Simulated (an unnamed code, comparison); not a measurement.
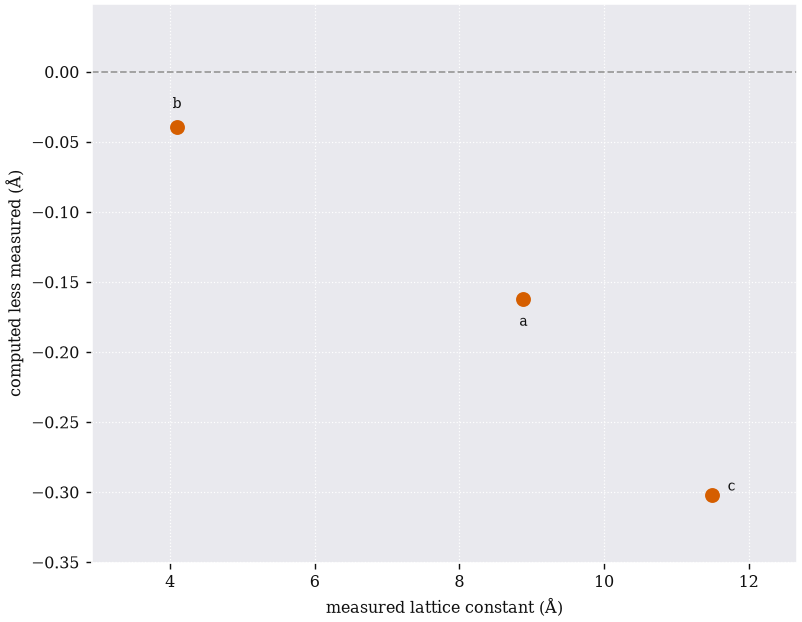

Plotted: comparison of calculated and measured values of the lattice constant for NiBi₃ (orthorhombic CaLiSi2-type), space group Pnma (No. 62). The deviations are plotted against the measured values.

Calculation (unnamed code): density functional and related methods for the ideal system with static nuclei, beside a published experiment.

```
    setting   value
     method     LDA
wave cutoff  420 eV
     k mesh  4x10x4
```

The measurement: powder X-ray diffraction, Rietveld refinement; powder.

> How well does the calculation follow the measurement?

The mean deviation, computed less measured, is −0.17 Å and the mean absolute deviation 0.17 Å; every computed value is too low.

> Which value is missed most?

The largest miss is that of c: 11.19 computed against 11.49 Å measured.

Keep in mind: about the measurement of a: Milled flux-grown needles with residual Bi flux and suspected amorphous Ni impurities; measurement temperature not stated; same axis in the same Pnma setting; static-nuclei cell against a powder refinement, probably at room temperature; about the measurement of b: Milled flux-grown needles with residual Bi flux and suspected amorphous Ni impurities; measurement temperature not stated; same short axis along the nickel chains in the same Pnma setting; static-nuclei cell against a powder refinement; about the measurement of c: Milled flux-grown needles with residual Bi flux and suspected amorphous Ni impurities; measurement temperature not stated; same long axis in the same Pnma setting; static-nuclei cell against a powder refinement.

Notes kept with the whole set of runs made for this paper; some concern runs or levels that aren't shown here:
- Cells, moduli and phonons were computed without spin-orbit coupling.
- Plain PBE (with or without D3, U or spin-orbit coupling) is not among the levels shown.
- r2SCAN is not among the levels shown.

Time and hardware: 5 of the runs behind this (unnamed code; inputs of 16 atoms) needed 7.7 s to 6.3 min of wall time each (median 99 s), on 8 threads of Arm Neoverse V1 or Arm Neoverse V2. Among them: LDA single point, 8.4 s; LDA cell relaxation (2 runs), 99 s to 6.3 min each. Launch command: `dft run input.yaml --threads 8 --pin off --max-ram 22528MiB --backend cpu --events-out ev --progress --plain --runs-dir out`. The times give a sense of scale, and aren't a controlled comparison. The hosts were shared, so the times are rough. The unnamed code was a development build.
